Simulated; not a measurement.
# WN2 (slab): what the fields show

```xyz
9
Lattice="3.0178 0.0000 0.0000 -1.5089 2.6135 0.0000 0.0000 0.0000 28.4899" Properties=species:S:1:pos:R:3 pbc="T T T"
N     0.0000    0.0000    7.5000
W     1.5089    0.8712    8.5398
N     0.0000    1.7423    9.5794
N     1.5089    0.8712   13.2053
W     0.0000    1.7423   14.2449
N     0.0000    0.0000   15.2845
N     0.0000    1.7423   18.9104
W     0.0000    0.0000   19.9500
N     1.5089    0.8712   20.9899
```

Theory: DFT PBE, scalar-relativistic, plane waves, PAW.

In a PAW calculation such maps are meaningful between the atoms, not at the nuclei.

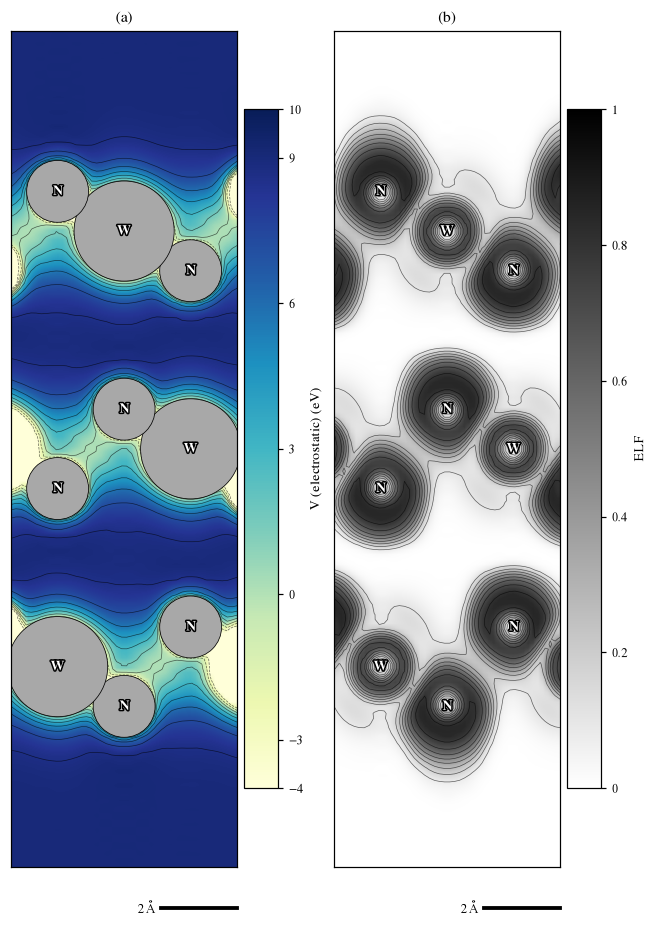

Figure 1. (a) electrostatic potential energy of an electron; (b) ELF on the (110) plane of the calculation cell, a cut from vacuum to vacuum. Grey discs cover the atomic cores in the potential map.

Question: Describe what can be read from this map.

Answer: The section cuts through N and W sites.
W–N (2.03 Å): the ELF peaks at about 0.80 in the valence shell of N, 0.6 Å from its nucleus, and drops to about 0.25 between the two atoms.
The features right at W lie inside the PAW spheres, where the map follows smoothed inner orbitals and isn't to be read closely.
Outside the cores the potential energy rises away from the atoms and is highest in the vacuum; its zero is arbitrary.

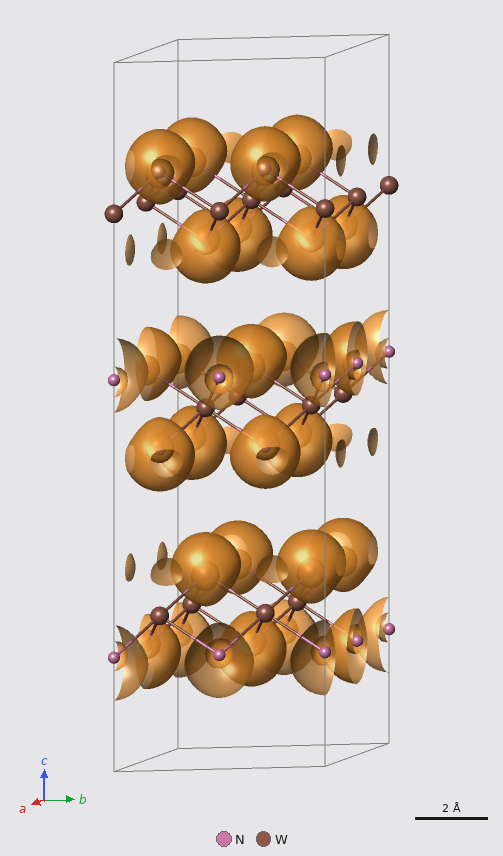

Figure 2. Isosurface of the ELF at 0.65 (orange), seen slightly off an axis. Only the valence region is drawn (cores and ρ < 0.01 e/Å³ removed). Sticks mark near contacts.

Question: Identify the bonds, lone pairs and shells in this picture.

Answer: The surface consists of six regions wrapped around N (the valence shell of each), counted in one cell of 9 atoms. Counts are for one cell; the picture repeats the cell along the surface.

Question: Metal or insulator at this level of theory?

Answer: It is gapped, with a Kohn–Sham gap of 0.35 eV at the computed k-points, an upper bound to the gap of this method.

Timing: the PBE relaxation behind this (9 atoms in its input) took 19 s (wall time) on one thread of Intel Xeon 6975P-C (Granite Rapids), with a peak memory of 0.53 GiB. Command: `dft run input.yaml --threads 1 --pin off --max-ram 2560MiB --backend cpu --events-out ev --progress --plain --runs-dir out`. The host was shared with other jobs. The program was a development build.
